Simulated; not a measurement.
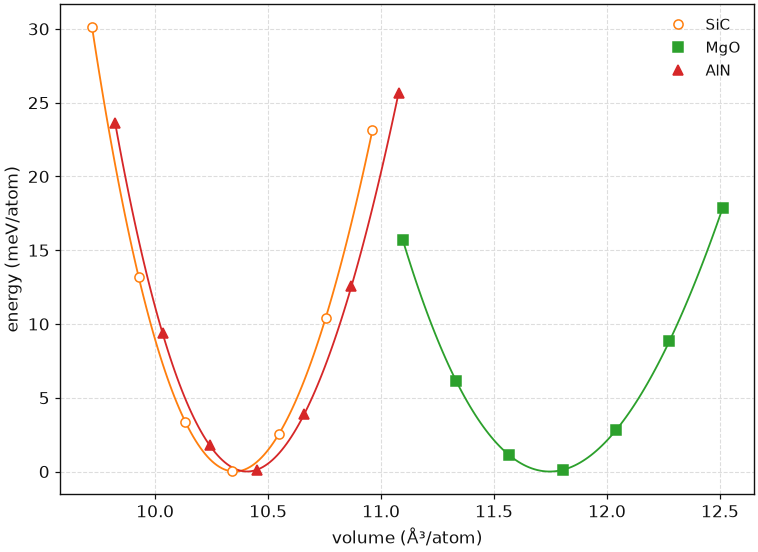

Computed with an electronic-structure code: all-electron LAPW DFT, no spin polarisation; energies at scaled volumes of the given cell, shape and fractions fixed, counted from the fit's minimum, third-order Birch-Murnaghan fit. Level: r2SCAN.

```
       setting                                   value
   occupations                             Fermi–Dirac
smearing width                                 0.05 eV
    potentials  all electron LAPW, scalar relativistic
```

Energy against volume, with one curve for each compound, for AlN, MgO and SiC (all in space group P6_3mc (No. 186)).

Settings that differ: SiC: k mesh 10×10×5; MgO: k mesh 9×9×6; AlN: k mesh 10×10×6.

The fitted equilibrium volumes, smallest first, are SiC 10.352, AlN 10.407, MgO 11.746 Å³/atom. The fitted bulk moduli, smallest first, are MgO 127.3, AlN 210.5, SiC 226.5 GPa.

Keep in mind: the atomic fractions, and in a volume scan the shape, are frozen while scaling, which makes layered, chain and framework solids too stiff.

Time and hardware: 3 timed runs behind this (r2SCAN equation of state; inputs of 4 atoms) took 25 s to 2.9 min of wall time each, on 2 threads of AMD EPYC 7R43 (Zen 3) or AMD EPYC 9R45 (Zen 5). The hosts were shared with other jobs. The program was a development build.
